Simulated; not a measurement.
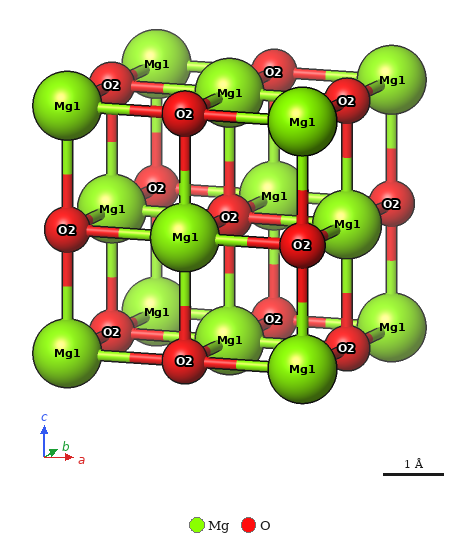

The input geometry of run A (ball-and-stick view of the cell 4 times as large as that of the calculation, set on its symmetry axes, seen slightly off an axis; atoms are numbered from 1 in the order of the input).

# MgO: one change and its effect

System: MgO (2 atoms in the cell).
Method of run A: Kohn-Sham DFT of a periodic cell, PBE with D4, built-in PAW, no spin polarisation.

The structure derives from a Materials Project entry. Text and figures count atoms from 1; the logs count them from 0 in places.

**The input, run A**
```yaml
crystal:
  lattice:
    - [0.0, 2.0970013927, 2.0970013927]
    - [2.0970013927, 0.0, 2.0970013927]
    - [2.0970013927, 2.0970013927, 0.0]
  atoms:
    - { symbol: Mg, position: [0.0, 0.0, 0.0] }
    - { symbol: O, position: [0.5, 0.5, 0.5] }
hamiltonian:
  xc: pbe
  pseudopotentials: { kind: paw }
  dispersion: d4
kpoints:
  mp_grid: { grid: [11, 11, 11] }
scf:
  occupations: { method: fermi_dirac, width: 0.05 }
output:
  forces: true
  stress: true
  write_density: true
  write_potential: true
  elf: true
  volumetric_format: npy
relax:
  f_tol: 0.01
  max_steps: 40
  cell: { stress_tol: 0.05 }
```

Command:
```bash
dft run input.yaml --threads 2 --pin off --max-ram 5632MiB --backend cpu --events-out ev --progress --plain --runs-dir out
```

Hardware: 2 threads of Intel Xeon (Granite Rapids), 192 GiB of memory available, shared host.

**Output, shortened to warnings, some set-up lines, iterations and results (run A)**
```
Basis set: ecut = 420 eV, 339 PW (Γ), exchange–correlation on 40×40×40 points (8 copies of the dense FFT grid, shifted against one another)
Symmetry: 48 space group operations
k-points: 56 of 1331
Initial density: superposition of atomic densities (neutral atoms: chi_scale 0, normalization atom), corrected by the library's trained network
[...]
SCF iter   1: F=—  HF=-2494.457893 eV  |F-HF|=—  |Δ(HF+E_count)|=         —  Δρ=5.86e-4  dr2=8.71e-6  ethr=1.77e-3  ⟨swp⟩=5.6  Hψ=3838  notcnv=0
SCF iter   2: F=—  HF=-2494.458235 eV  |F-HF|=—  |Δ(HF+E_count)|=   3.42e-4  Δρ=4.08e-4  dr2=1.37e-5  ethr=5.44e-8  ⟨swp⟩=3.6  Hψ=1938  notcnv=0
SCF iter   3: F=—  HF=-2494.458257 eV  |F-HF|=—  |Δ(HF+E_count)|=   2.21e-5  Δρ=2.11e-4  dr2=3.12e-6  ethr=5.44e-8  ⟨swp⟩=2.7  Hψ=1095  notcnv=0
SCF iter   4: F=-2494.458272 eV  HF=-2494.458272 eV  |F-HF|=1.69e-8  |Δ(HF+E_count)|=   1.46e-5  Δρ=2.74e-5  dr2=4.65e-8  ethr=1.95e-8  ⟨swp⟩=2.1  Hψ=1040  notcnv=0
SCF iter   5: F=-2494.458272 eV  HF=-2494.458272 eV  |F-HF|=7.42e-9  |Δ(HF+E_count)|=   1.54e-8  Δρ=8.16e-6  dr2=6.23e-9  ethr=2.91e-10  ⟨swp⟩=2.4  Hψ=1067  notcnv=0
[... 49 lines ...]
SCF iter   7: F=-2494.462830 eV  HF=-2494.462830 eV  |F-HF|=4.55e-13  |Δ(HF+E_count)|=  4.55e-13  Δρ=1.22e-7  dr2=1.09e-12  ethr=1.00e-12  ⟨swp⟩=1.0  Hψ=672  notcnv=0
SCF iter   8: F=-2494.462830 eV  HF=-2494.462830 eV  |F-HF|=0.00e0  |Δ(HF+E_count)|=    0.00e0  Δρ=5.14e-8  dr2=1.93e-13  ethr=1.00e-12  ⟨swp⟩=1.0  Hψ=672  notcnv=0
SCF iter   9: F=-2494.462830 eV  HF=-2494.462830 eV  |F-HF|=0.00e0  |Δ(HF+E_count)|=    0.00e0  Δρ=3.86e-9  dr2=1.13e-15  ethr=1.00e-12  ⟨swp⟩=3.0  Hψ=2443  notcnv=0
SCF 7 converged in 9 iterations: F = -2494.462830 eV  dr2 = 1.13e-15
relax step   7: F+E_penalty+E_count = -2494.46282990 eV  Δ(F+E_penalty+E_count) = -2.538e-5 eV  max|allowed force component| = 4.944e-29 eV/Å  Δτ_max = 0.0000 Å  P = +0.008 …
basis re-selected at this cell: Δ(F+E_penalty+E_count) = -2.538e-5 eV, ΔP = +0.003 GPa vs the last step (what re-selecting the basis moved, of the pressure what is left beyond the Pulay correction that the steps carried, after the strain that the cell walked since its last selection, with what the …
SCF converged after 9 iterations
Free energy (F): -2494.462830 eV
Harris-Foulkes:  -2494.462830 eV  (|F-HF|=0.00e0)
Internal energy: -2494.462830 eV  (E = F + TS)
E sigma→0 (E₀):  -2494.462830 eV
Fermi energy:    10.403017 eV
--- Per-component energies (eV) ---
  E_band       = -294.545207
  E_kinetic    = 255.573519
  E_local      = -1608.480615  (includes V_loc(G=0)·N_el)
  E_nonlocal   = 142.793018
  E_hartree    = 556.519702
  E_xc         = -105.204351
  E_vxc        = -134.814309  (∫ρ·V_xc dr)
  E_paw        = -450.105733  (= ΣΔE_a)
  E_vpaw       = -62.658741  (= ΣTr[D̂ρ^β])
  E_aug_tail   = 0.002518  (compensation charges beyond the density's cutoff)
  E_ewald      = -1285.233317
  E_disp       = -0.327571  (pairwise vdW)
  E_smearing   = -0.000000  (= −TS)
  E_closure    = 0.000000  (closes the sum)
  Σ components = -2494.462830   (vs F -2494.462830, Δ=0.00e0)
--- Forces (eV/Å), atoms counted from 1 ---
  atom   1  Mg    -0.00000000     0.00000000     0.00000000
  atom   2  O      0.00000000    -0.00000000     0.00000000
  max |Σ_I F_I| component: 9.47e-29 eV/Å
--- Stress (GPa, compression-positive) ---
        0.008455      -0.000000      -0.000000
       -0.000000       0.008455      -0.000000
       -0.000000      -0.000000       0.008455
  P = ⅓ Tr σ = 0.0085 GPa (0.085 kbar)
--- Relaxed structure (5 steps of the walk, 5 accepted, 2 SCFs on fresh bases) ---
  F+E_penalty+E_count = -2494.46282990 eV   max|allowed force component| = 4.944e-29 eV/Å   (the final SCF, on the basis selected at the relaxed cell)
  cell:  # Å, volume = 18.8629 Å³
    - [-1.556476695305554e-33, 2.1128041010696594, 2.1128041010696594]
    - [2.1128041010696594, -2.7284127236075814e-33, 2.1128041010696594]
    - [2.1128041010696594, 2.1128041010696594, -1.184673997648225e-33]
  atoms:
    - { symbol: Mg, position: [2.9896514262580616e-36, -2.5113071980660018e-36, -4.90302833900919e-36] }
    - { symbol: O, position: [0.49999999999999994, 0.49999999999999994, 0.49999999999999994] }
```

Run B used a changed input.

**The two runs side by side**

| quantity | run A | run B |
| --- | --- | --- |
| outcome | converged | converged |
| free energy per atom (eV) | −1247.2314 | −1247.3587 |
| gap on the mesh (eV) | 4.65 | 4.77 |
| pressure (GPa) | 0.01 | 0.00 |
| volume per atom (Å³) | 9.43 | 9.31 |
| largest force (eV/Å) | 0.000 | 0.000 |
| SCF iterations | 45 | 38 |
| irreducible k-points | 56 | 56 |
| wall time (shared host) | 3 s | 1.8 s |

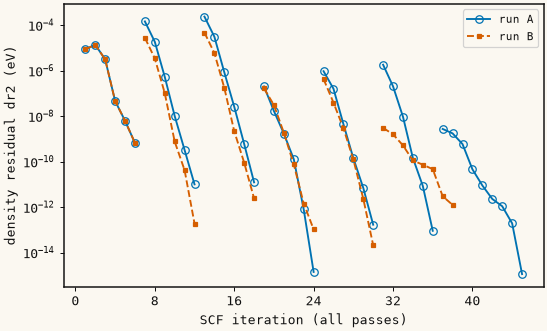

Convergence of the two runs: density residual dr2 against the SCF iteration. A break in a curve parts two SCF passes. Run A takes 45 iterations in all, and run B takes 38.

Which change of the input explains these differences?

The change (lines with − go, lines with + come):
```diff
-  dispersion: d4
+  dispersion: d3bj
```

The total energies belong to different models, so their difference says nothing on which is more stable or more accurate. The gap on the mesh goes from 4.65 to 4.77 eV. The volume per atom goes from 9.43 to 9.31 Å³. The SCF takes 38 iterations over all geometry steps against 45.

**Output, shortened to warnings, some set-up lines, iterations and results (run B)**
```
Basis set: ecut = 420 eV, 339 PW (Γ), exchange–correlation on 40×40×40 points (8 copies of the dense FFT grid, shifted against one another)
Symmetry: 48 space group operations
k-points: 56 of 1331
Initial density: superposition of atomic densities (neutral atoms: chi_scale 0, normalization atom), corrected by the library's trained network
[...]
SCF iter   1: F=—  HF=-2494.716198 eV  |F-HF|=—  |Δ(HF+E_count)|=         —  Δρ=5.86e-4  dr2=8.71e-6  ethr=1.77e-3  ⟨swp⟩=5.6  Hψ=3838  notcnv=0
SCF iter   2: F=—  HF=-2494.716540 eV  |F-HF|=—  |Δ(HF+E_count)|=   3.42e-4  Δρ=4.08e-4  dr2=1.37e-5  ethr=5.44e-8  ⟨swp⟩=3.6  Hψ=1938  notcnv=0
SCF iter   3: F=—  HF=-2494.716562 eV  |F-HF|=—  |Δ(HF+E_count)|=   2.21e-5  Δρ=2.11e-4  dr2=3.12e-6  ethr=5.44e-8  ⟨swp⟩=2.7  Hψ=1095  notcnv=0
SCF iter   4: F=-2494.716577 eV  HF=-2494.716577 eV  |F-HF|=1.69e-8  |Δ(HF+E_count)|=   1.46e-5  Δρ=2.74e-5  dr2=4.65e-8  ethr=1.95e-8  ⟨swp⟩=2.1  Hψ=1040  notcnv=0
SCF iter   5: F=-2494.716577 eV  HF=-2494.716577 eV  |F-HF|=7.42e-9  |Δ(HF+E_count)|=   1.54e-8  Δρ=8.16e-6  dr2=6.23e-9  ethr=2.91e-10  ⟨swp⟩=2.4  Hψ=1067  notcnv=0
[... 40 lines ...]
SCF iter   6: F=—  HF=-2494.717419 eV  |F-HF|=—  |Δ(HF+E_count)|=  8.64e-12  Δρ=7.94e-7  dr2=4.67e-11  ethr=1.00e-12  ⟨swp⟩=1.0  Hψ=672  notcnv=0
SCF iter   7: F=-2494.717419 eV  HF=-2494.717419 eV  |F-HF|=1.82e-12  |Δ(HF+E_count)|=  1.00e-11  Δρ=1.98e-7  dr2=3.00e-12  ethr=1.00e-12  ⟨swp⟩=1.6  Hψ=842  notcnv=0
SCF iter   8: F=-2494.717419 eV  HF=-2494.717419 eV  |F-HF|=4.55e-13  |Δ(HF+E_count)|=  4.55e-13  Δρ=1.30e-7  dr2=1.25e-12  ethr=1.00e-12  ⟨swp⟩=3.8  Hψ=2568  notcnv=0
SCF 6 converged in 8 iterations: F = -2494.717419 eV  dr2 = 1.25e-12
relax step   6: F+E_penalty+E_count = -2494.71741936 eV  Δ(F+E_penalty+E_count) = +4.547e-13 eV  max|allowed force component| = 7.757e-30 eV/Å  Δτ_max = 0.0000 Å  P = +0.004 …
basis re-selected at this cell: Δ(F+E_penalty+E_count) = +4.547e-13 eV, ΔP = +0.001 GPa vs the last step (what re-selecting the basis moved, of the pressure what is left beyond the Pulay correction that the steps carried, after the strain that the cell walked since its last selection, with what the …
SCF converged after 8 iterations
Free energy (F): -2494.717419 eV
Harris-Foulkes:  -2494.717419 eV  (|F-HF|=4.55e-13)
Internal energy: -2494.717419 eV  (E = F + TS)
E sigma→0 (E₀):  -2494.717419 eV
Fermi energy:    10.622443 eV
--- Per-component energies (eV) ---
  E_band       = -291.874035
  E_kinetic    = 255.942713
  E_local      = -1600.430217  (includes V_loc(G=0)·N_el)
  E_nonlocal   = 142.821499
  E_hartree    = 553.661210
  E_xc         = -105.321271
  E_vxc        = -134.974157  (∫ρ·V_xc dr)
  E_paw        = -450.080923  (= ΣΔE_a)
  E_vpaw       = -62.558824  (= ΣTr[D̂ρ^β])
  E_aug_tail   = 0.002521  (compensation charges beyond the density's cutoff)
  E_ewald      = -1290.724694
  E_disp       = -0.588256  (pairwise vdW)
  E_smearing   = -0.000000  (= −TS)
  E_closure    = 0.000000  (closes the sum)
  Σ components = -2494.717419   (vs F -2494.717419, Δ=0.00e0)
--- Forces (eV/Å), atoms counted from 1 ---
  atom   1  Mg     0.00000000    -0.00000000     0.00000000
  atom   2  O      0.00000000    -0.00000000    -0.00000000
  max |Σ_I F_I| component: 1.50e-29 eV/Å
--- Stress (GPa, compression-positive) ---
        0.003905      -0.000000      -0.000000
       -0.000000       0.003905      -0.000000
       -0.000000      -0.000000       0.003905
  P = ⅓ Tr σ = 0.0039 GPa (0.039 kbar)
--- Relaxed structure (4 steps of the walk, 4 accepted, 2 SCFs on fresh bases) ---
  F+E_penalty+E_count = -2494.71741936 eV   max|allowed force component| = 7.757e-30 eV/Å   (the final SCF, on the basis selected at the relaxed cell)
  cell:  # Å, volume = 18.6231 Å³
    - [3.1209153701485505e-34, 2.1038151942945884, 2.1038151942945884]
    - [2.1038151942945884, 1.6559959106910672e-34, 2.1038151942945884]
    - [2.1038151942945884, 2.1038151942945884, -4.331066227961252e-34]
  atoms:
    - { symbol: Mg, position: [5.979302851607048e-37, -7.175163422209283e-37, -9.566884562789454e-37] }
    - { symbol: O, position: [0.5, 0.5, 0.5] }
```
